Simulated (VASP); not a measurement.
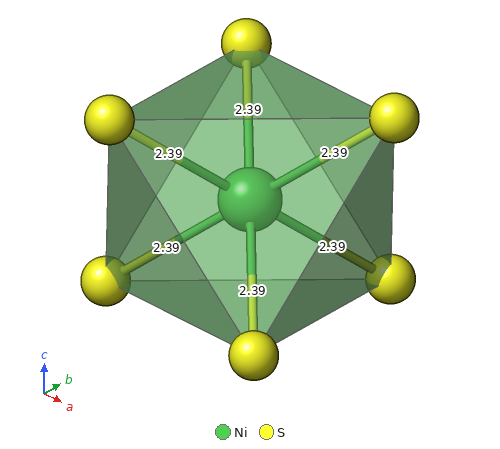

The NiS6 unit about Ni in NiS. Source: an entry of the Crystallography Open Database, as set up for an electronic-structure calculation.

NiS, space group P6_3/mmc (No. 194), a = 3.425 Å, b = 3.425 Å, c = 5.340 Å, α = 90.00°, β = 90.00°, γ = 120.00°

```tsv
site	Wyckoff	x	y	z
Ni	2a	0.0000	0.0000	0.5000
S	2c	0.6667	0.3333	0.7500
```

### Compute the usual distortion measures of this polyhedron.

It is closest to the octahedron.

| measure | value |
| --- | --- |
| mean bond length | 2.386 Å |
| bond-length distortion index (Baur) | 0.000 |
| effective coordination number (Hoppe) | 6.00 |
| shape measure against the octahedron | 0.05 |
| shape measure against the trigonal prism | 16.57 |
| centre off the ligands' centroid by | 0.00 Å |
| polyhedral volume | 18.08 Å³ |
| quadratic elongation | 1.001 |
| bond-angle variance | 3.3 deg² |

Cost: the PBE single point behind this (4 atoms in its input) took 2 min on one MPI rank of Intel Xeon Platinum 8488C (Sapphire Rapids). Command: `mpirun -np 1 vasp_std > vasp.out`. The host was shared, so the time is rough.
